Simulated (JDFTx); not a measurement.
# MnS (F-43m) in JDFTx: tuning qKerker

Aim: find the choice of qKerker that runs MnS fastest, at PBE. This setting moves, with any that are tied to it; all else stays.

All numbers are computed with JDFTx 1.7.0 (patched build); they aren't measurements. Logs are shortened: lines on timing, memory, paths and dates and some standing lists are left out, and cuts for length are marked. The log counts tension as positive stress, the text compression.

### Step 1. The crystal as given

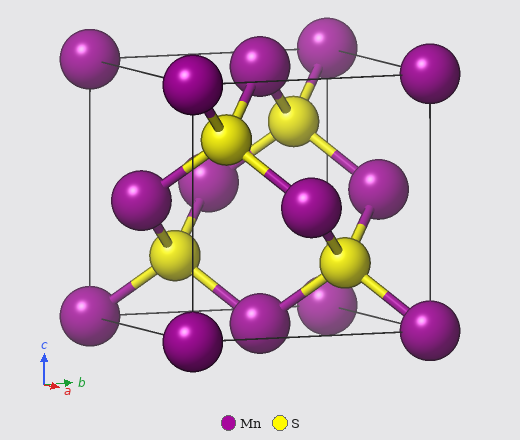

The structure, seen slightly off an axis (manganese purple, sulfur yellow).

The cell is a database's computed one.

### Step 2. With qKerker 0

MnS.in

```
lattice \
    0.0000000000     4.6741684414     4.6741684414 \
    4.6741684414     0.0000000000     4.6741684414 \
    4.6741684414     4.6741684414     0.0000000000
coords-type Lattice
ion Mn     0.0000000000     0.0000000000     0.0000000000 1
ion S      0.7500000000     0.7500000000     0.7500000000 1

ion-species pseudo/Mn.upf
ion-species pseudo/S.upf
elec-cutoff 48 384
elec-ex-corr gga-PBE
kpoint-folding 9 9 9
elec-smearing Fermi 0.0018374661
elec-n-bands 19
spintype z-spin
initial-magnetic-moments Mn 4
elec-initial-magnetization 4 no
electronic-SCF nIterations 100 energyDiffThreshold 1e-09 qKerker 0
electronic-minimize nIterations 30 energyDiffThreshold 1e-7
forces-output-coords Cartesian

dump-name run.$VAR
dump End Ecomponents EigStats BandEigs Kpoints Forces Stress
```

Potentials or basis: PseudoDojo-SR-PBE-0.5-standard with smoothed tails.

Run with:

```
$ jdftx -c 4 -i MnS.in -o MnS.out
```

Log:

```text
*************** JDFTx 1.7.0 (patched build) ***************

Input parsed successfully to the following command list (including defaults):
[... the input with its defaults ...]

---------- Setting up symmetries ----------

Found 48 point-group symmetries of the bravais lattice
Found 24 space-group symmetries with basis
Applied RMS atom displacement 0 bohrs to make symmetries exact.

---------- Initializing the Grid ----------
R =
[            0      4.67417      4.67417  ]
[      4.67417            0      4.67417  ]
[      4.67417      4.67417            0  ]
unit cell volume = 204.241
G =
[  -0.672118   0.672118   0.672118  ]
[   0.672118  -0.672118   0.672118  ]
[   0.672118   0.672118  -0.672118  ]
Minimum fftbox size, Smin = [  60  60  60  ]
Chosen fftbox size, S = [  60  60  60  ]

---------- Initializing tighter grid for wavefunction operations ----------
R =
[            0      4.67417      4.67417  ]
[      4.67417            0      4.67417  ]
[      4.67417      4.67417            0  ]
unit cell volume = 204.241
G =
[  -0.672118   0.672118   0.672118  ]
[   0.672118  -0.672118   0.672118  ]
[   0.672118   0.672118  -0.672118  ]
Minimum fftbox size, Smin = [  44  44  44  ]
Chosen fftbox size, S = [  48  48  48  ]

---------- Exchange Correlation functional ----------
Initalized PBE GGA exchange.
Initalized PBE GGA correlation.

---------- Setting up pseudopotentials ----------
Width of ionic core gaussian charges (only for fluid interactions / plotting) set to 0

Reading pseudopotential file 'pseudo/Mn.upf':
  'Mn' pseudopotential, 'PBE' functional
  Generated using ONCVPSP code by D. R. Hamann
  15 valence electrons, 4 orbitals, 6 projectors, 1001 radial grid points, with lMax = 2
    3S    l: 0   occupation:  2.0   eigenvalue: -3.156011
    3P    l: 1   occupation:  6.0   eigenvalue: -2.006265
    3D    l: 2   occupation:  5.0   eigenvalue: -0.248833
    4S    l: 0   occupation:  2.0   eigenvalue: -0.187687
  Core radius for overlap checks: 1.55 bohrs.

Reading pseudopotential file 'pseudo/S.upf':
  'S' pseudopotential, 'PBE' functional
  Generated using ONCVPSP code by D. R. Hamann
[... 27 lines left out ...]
Mn (M=4) pseudo-atom majority spin occupations:   s ( 1 0.5 )  p ( 3 )  d ( 5 )
Mn (M=4) pseudo-atom minority spin occupations:   s ( 1 0 )  p ( 3 )  d ( 1.5 )
S pseudo-atom occupations:   s ( 2 )  p ( 4 )
	FillingsUpdate:  mu: +1.155874496  nElectrons: 21.000000  magneticMoment: [ Abs: 0.28943  Tot: +0.28943 ]
LCAOMinimize: Iter:   0  F: -107.2902105402955044  |grad|_K:  1.566e-02  alpha:  1.000e+00
	FillingsUpdate:  mu: +1.043356128  nElectrons: 21.000000  magneticMoment: [ Abs: 0.31119  Tot: +0.31119 ]
LCAOMinimize: Iter:   1  F: -108.8203247939342759  |grad|_K:  2.359e-02  alpha:  1.584e-01  linmin: -2.000e-01  cgtest:  5.084e-01
	FillingsUpdate:  mu: +0.357391542  nElectrons: 21.000000  magneticMoment: [ Abs: 2.54022  Tot: +2.53248 ]
[... 30 lines of inner loops ...]
LCAOMinimize: Iter:  14  F: -114.0760470357191565  |grad|_K:  5.984e-06  alpha:  6.951e-01  linmin: -4.952e-05  cgtest: -1.232e-02
	FillingsUpdate:  mu: +0.493926174  nElectrons: 21.000000  magneticMoment: [ Abs: 3.50534  Tot: +3.50501 ]
LCAOMinimize: Iter:  15  F: -114.0760472587161019  |grad|_K:  2.086e-06  alpha:  4.929e-01  linmin:  2.179e-06  cgtest:  6.436e-03
LCAOMinimize: Converged (|Delta F|<1.000000e-06 for 2 iters).

-------- Electronic minimization -----------
Will mix electronic density at each iteration.
	FillingsUpdate:  mu: +0.493926174  nElectrons: 21.000000  magneticMoment: [ Abs: 3.50534  Tot: +3.50501 ]
	FillingsUpdate:  mu: +0.475599032  nElectrons: 21.000000  magneticMoment: [ Abs: 3.50534  Tot: +3.50501 ]
SCF: Cycle:  0   F: -114.144480152597694   dF: -6.843e-02   |Residual|: 2.149e-01   |deigs|: 1.932e-01
	FillingsUpdate:  mu: +0.423066183  nElectrons: 21.000000  magneticMoment: [ Abs: 2.93895  Tot: +2.85011 ]
SCF: Cycle:  1   F: -114.124232214461571   dF: +2.025e-02   |Residual|: 1.654e-01   |deigs|: 5.250e-02
	FillingsUpdate:  mu: +0.459956690  nElectrons: 21.000000  magneticMoment: [ Abs: 2.58319  Tot: +2.43149 ]
SCF: Cycle:  2   F: -114.159850053921048   dF: -3.562e-02   |Residual|: 1.120e-01   |deigs|: 3.755e-02
	FillingsUpdate:  mu: +0.441959050  nElectrons: 21.000000  magneticMoment: [ Abs: 1.97664  Tot: +1.83021 ]
SCF: Cycle:  3   F: -114.172732165992542   dF: -1.288e-02   |Residual|: 5.607e-02   |deigs|: 1.729e-02
	FillingsUpdate:  mu: +0.441728724  nElectrons: 21.000000  magneticMoment: [ Abs: 1.90905  Tot: +1.76388 ]
SCF: Cycle:  4   F: -114.172932058980024   dF: -1.999e-04   |Residual|: 5.553e-02   |deigs|: 1.889e-03
	FillingsUpdate:  mu: +0.442278868  nElectrons: 21.000000  magneticMoment: [ Abs: 2.01209  Tot: +1.87077 ]
SCF: Cycle:  5   F: -114.172612891401940   dF: +3.192e-04   |Residual|: 5.470e-02   |deigs|: 1.515e-03
	FillingsUpdate:  mu: +0.439169190  nElectrons: 21.000000  magneticMoment: [ Abs: 1.60611  Tot: +1.44287 ]
SCF: Cycle:  6   F: -114.173630989875377   dF: -1.018e-03   |Residual|: 5.978e-02   |deigs|: 4.763e-03
	FillingsUpdate:  mu: +0.453736155  nElectrons: 21.000000  magneticMoment: [ Abs: 3.73035  Tot: +3.51031 ]
SCF: Cycle:  7   F: -114.166954653594061   dF: +6.676e-03   |Residual|: 1.358e-01   |deigs|: 2.487e-02
[... 29 lines left out ...]
SCF: Cycle: 22   F: -114.177055768832091   dF: +1.220e-07   |Residual|: 2.290e-03   |deigs|: 2.898e-05
	FillingsUpdate:  mu: +0.433163945  nElectrons: 21.000000  magneticMoment: [ Abs: 0.27278  Tot: +0.24763 ]
SCF: Cycle: 23   F: -114.177055227194884   dF: +5.416e-07   |Residual|: 2.660e-03   |deigs|: 5.748e-05
	FillingsUpdate:  mu: +0.433216745  nElectrons: 21.000000  magneticMoment: [ Abs: 0.28111  Tot: +0.25630 ]
SCF: Cycle: 24   F: -114.177055931269166   dF: -7.041e-07   |Residual|: 1.854e-03   |deigs|: 9.281e-05
	FillingsUpdate:  mu: +0.433295510  nElectrons: 21.000000  magneticMoment: [ Abs: 0.30173  Tot: +0.27782 ]
SCF: Cycle: 25   F: -114.177056635421437   dF: -7.042e-07   |Residual|: 4.356e-04   |deigs|: 2.371e-04
	FillingsUpdate:  mu: +0.433262574  nElectrons: 21.000000  magneticMoment: [ Abs: 0.29646  Tot: +0.27232 ]
SCF: Cycle: 26   F: -114.177056694154373   dF: -5.873e-08   |Residual|: 1.053e-04   |deigs|: 5.869e-05
	FillingsUpdate:  mu: +0.433267819  nElectrons: 21.000000  magneticMoment: [ Abs: 0.29689  Tot: +0.27265 ]
SCF: Cycle: 27   F: -114.177056696270441   dF: -2.116e-09   |Residual|: 3.967e-05   |deigs|: 6.241e-06
	FillingsUpdate:  mu: +0.433262597  nElectrons: 21.000000  magneticMoment: [ Abs: 0.29628  Tot: +0.27196 ]
SCF: Cycle: 28   F: -114.177056696611103   dF: -3.407e-10   |Residual|: 4.119e-05   |deigs|: 7.443e-06
	FillingsUpdate:  mu: +0.433264178  nElectrons: 21.000000  magneticMoment: [ Abs: 0.29660  Tot: +0.27235 ]
SCF: Cycle: 29   F: -114.177056696988913   dF: -3.778e-10   |Residual|: 9.160e-06   |deigs|: 3.599e-06
SCF: Converged (|Delta E|<1.000000e-09 for 2 iters).

Setting wave functions to eigenvectors of Hamiltonian

# Stress tensor in Cartesian coordinates [Eh/a0^3]:
[ -9.69004e-05            0            0  ]
[            0 -9.69004e-05            0  ]
[            0            0 -9.69004e-05  ]

# Ionic positions in lattice coordinates:
ion Mn   0.000000000000000   0.000000000000000   0.000000000000000 1
ion S   0.750000000000000   0.750000000000000   0.750000000000000 1

# Forces in Cartesian coordinates:
force Mn   0.000000000000000   0.000000000000000  -0.000000000000000 1
force S   0.000000000000000  -0.000000000000000  -0.000000000000000 1

# Energy components:
   Eewald =      -71.7238527430503865
       EH =       36.4468621940399444
     Eloc =     -109.7845300575033463
      Enl =       -5.6652202596212256
      Exc =      -21.4770504556966344
 Exc_core =        5.7625319437118252
       KE =       52.2649123751898230
-------------------------------------
     Etot =     -114.1763470029300152
       TS =        0.0007096940588924
-------------------------------------
        F =     -114.1770566969889131

IonicMinimize: Iter:   0  F: -114.177056696988913  |grad|_K:        nan
IonicMinimize: None of the convergence criteria satisfied after 0 iterations.

#--- Lowdin population analysis ---
# oxidation-state Mn +0.379
# magnetic-moments Mn +0.278
# oxidation-state S -0.098
# magnetic-moments S -0.009

Dumping 'run.eigStats' ...
	eMin: -2.472467 at state 0 ( [ +0.000000 +0.000000 +0.000000 ] spin 1 )
	HOMO: +0.432013 at state 68 ( [ +0.111111 +0.444444 -0.333333 ] spin -1 )
	mu  : +0.433264
	LUMO: +0.433336 at state 57 ( [ +0.000000 +0.333333 -0.333333 ] spin -1 )
	eMax: +1.012725 at state 69 ( [ +0.222222 +0.444444 -0.333333 ] spin -1 )
	HOMO-LUMO gap: +0.001323
	Optical gap  : +0.003826 at state 55 ( [ +0.000000 +0.333333 +0.444444 ] spin -1 )
Done!
```

It took 6.5 min on 4 threads of Arm Neoverse N1, host not shared; peak memory 0.26 GiB.

Results:

```yaml
Free_energy: -3106.9160 eV
Pressure: 2.9 GPa
Band_gap_on_the_k_mesh: none (metal or under the smearing width)
Net_moment: 0.27 μB per cell
Absolute_moment: 0.30 μB per cell
Site_moments: Mn +0.28; S -0.01 μB
```

### Step 3. With qKerker 0.3 1/bohr

MnS.in: that of step 2 with these lines changed.

```diff
@@ -18,3 +18,3 @@
 elec-initial-magnetization 4 no
-electronic-SCF nIterations 100 energyDiffThreshold 1e-09 qKerker 0
+electronic-SCF nIterations 100 energyDiffThreshold 1e-09 qKerker 0.3
 electronic-minimize nIterations 30 energyDiffThreshold 1e-7
```

Potentials or basis: PseudoDojo-SR-PBE-0.5-standard with smoothed tails.

Run with:

```
$ jdftx -c 4 -i MnS.in -o MnS.out
```

It took 6.3 min on 4 threads of Arm Neoverse N1, host not shared; peak memory 0.26 GiB.

Results (log left out):

```yaml
Free_energy: -3106.9160 eV
Pressure: 2.9 GPa
Band_gap_on_the_k_mesh: none (metal or under the smearing width)
Net_moment: 0.27 μB per cell
Absolute_moment: 0.30 μB per cell
Site_moments: Mn +0.28; S -0.01 μB
```

### Step 4. With qKerker 0.8 1/bohr

MnS.in: that of step 3 with these lines changed.

```diff
@@ -18,3 +18,3 @@
 elec-initial-magnetization 4 no
-electronic-SCF nIterations 100 energyDiffThreshold 1e-09 qKerker 0.3
+electronic-SCF nIterations 100 energyDiffThreshold 1e-09 qKerker 0.8
 electronic-minimize nIterations 30 energyDiffThreshold 1e-7
```

Run with:

```
$ jdftx -c 4 -i MnS.in -o MnS.out
```

It took 7.5 min on 4 threads of Arm Neoverse N1, host not shared; peak memory 0.26 GiB.

The run converged. Its results:

- Free energy: -3106.9160 eV
- Pressure: 2.9 GPa
- Band gap on the k mesh: none (metal or under the smearing width)
- Net moment: 0.27 μB per cell
- Absolute moment: 0.30 μB per cell
- Site moments: Mn +0.28; S -0.01 μB

### Step 5. With qKerker 1.5 1/bohr

MnS.in: that of step 4 with these lines changed.

```diff
@@ -18,3 +18,3 @@
 elec-initial-magnetization 4 no
-electronic-SCF nIterations 100 energyDiffThreshold 1e-09 qKerker 0.8
+electronic-SCF nIterations 100 energyDiffThreshold 1e-09 qKerker 1.5
 electronic-minimize nIterations 30 energyDiffThreshold 1e-7
```

Run with:

```
$ jdftx -c 4 -i MnS.in -o MnS.out
```

Wall time 7.2 min (4 threads of Arm Neoverse N1, host not shared); peak memory 0.25 GiB.

The run converged. Its results:

* Free energy: -3106.9160 eV
* Pressure: 2.9 GPa
* Band gap on the k mesh: none (metal or under the smearing width)
* Net moment: 0.27 μB per cell
* Absolute moment: 0.30 μB per cell
* Site moments: Mn +0.28; S -0.01 μB

### Step 6. With qKerker 3

MnS.in: that of step 5 with these lines changed.

```diff
@@ -18,3 +18,3 @@
 elec-initial-magnetization 4 no
-electronic-SCF nIterations 100 energyDiffThreshold 1e-09 qKerker 1.5
+electronic-SCF nIterations 100 energyDiffThreshold 1e-09 qKerker 3
 electronic-minimize nIterations 30 energyDiffThreshold 1e-7
```

Potentials or basis: PseudoDojo-SR-PBE-0.5-standard with smoothed tails.

Run with:

```
$ jdftx -c 4 -i MnS.in -o MnS.out
```

It took 10 min on 4 threads of Arm Neoverse N1, host not shared; peak memory 0.26 GiB.

It converged, with:

- Free energy: -3106.9160 eV
- Pressure: 2.9 GPa
- Band gap on the k mesh: none (metal or under the smearing width)
- Net moment: 0.27 μB per cell
- Absolute moment: 0.30 μB per cell
- Site moments: Mn +0.28; S -0.01 μB

### Step 7. The series at a glance

```tsv
qKerker	energy less the last converged row (meV/atom)	SCF cycles	wall time (s)	peak memory (GiB)
0	0.00	30	390	0.26
0.3 1/bohr	0.00	29	380	0.26
0.8 1/bohr	0.00	36	450	0.26
1.5 1/bohr	0.00	34	430	0.25
3	0.00	52	610	0.26
```

Fastest here: 0.3 1/bohr (380 s), level within noise with 0, 0.8 1/bohr, 1.5 1/bohr; slowest of those that converged: 3 (610 s). These are single runs, one after another on one machine, so differences under about a fifth mean little.

Caveats: the moment fell far below its start of 4 μB, so a state of higher moment may lie lower in energy; semilocal functionals often make such compounds metallic where correlation or magnetic order opens a gap, which also shifts bond lengths.
